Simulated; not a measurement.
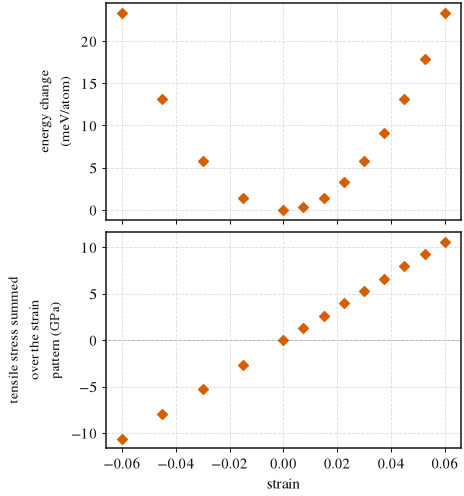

Computed with an electronic-structure code: homogeneous strain of a crystal along one Voigt pattern with engineering shear, fractional coordinates fixed, by plane-wave density functional theory with PAW datasets, free energies less that of the undisturbed cell; scalar-relativistic. Level: PBE, no spin polarisation.

| setting | value |
| --- | --- |
| wave cutoff | 420 eV |
| k mesh | 10×10×10 |
| occupations | Gaussian |
| smearing width | 0.05 eV |
| k shift | (0, 0, 0) (mesh steps) |
| start | relaxed |
| strain pattern | (0, 0, 0, 1, 0, 0) (xx yy zz yz xz xy with engineering shear) |

The given structure:
```yaml
crystal:
  lattice:
    - [0.00000, 2.27424, 2.27424]
    - [2.27424, 0.00000, 2.27424]
    - [2.27424, 2.27424, 0.00000]
  atoms:
    - { symbol: Ga, position: [0.00000, 0.00000, 0.00000] }
    - { symbol: N, position: [0.75000, 0.75000, 0.75000] }
```

Caption: Energy change and tensile stress summed over the strain pattern against strain for GaN, space group F-43m (No. 216).

The points at strain −0.045, −0.015, 0.03 and 0.06 follow from computed ones by symmetry.

The energy rises on both sides of the starting structure, which is therefore the lowest of these points. The energy change is 23.35 meV/atom at strain −0.0600 and 23.35 meV/atom at 0.0600; the lowest computed point is at strain 0.0000 (0.00 meV/atom), in a single well. The tensile stress summed over the strain pattern rises from −10.6 GPa at strain −0.0600 to 10.6 GPa at 0.0600, and changes sign near 0.000. The slope of stress against strain at the start, which at zero pressure is the clamped-ion constant C44, is 176 GPa.

Run times: 9 of the runs behind this (PBE single point; inputs of 2 atoms) needed 0.84 to 3.6 s of wall time each (median 2.8 s), on one thread of Intel Xeon 6975P-C (Granite Rapids). Launch command: `dft run input.yaml --threads 1 --pin off --max-ram 2560MiB --backend cpu --events-out ev --progress --plain --runs-dir out`. The hosts were shared, and the program was a development build.
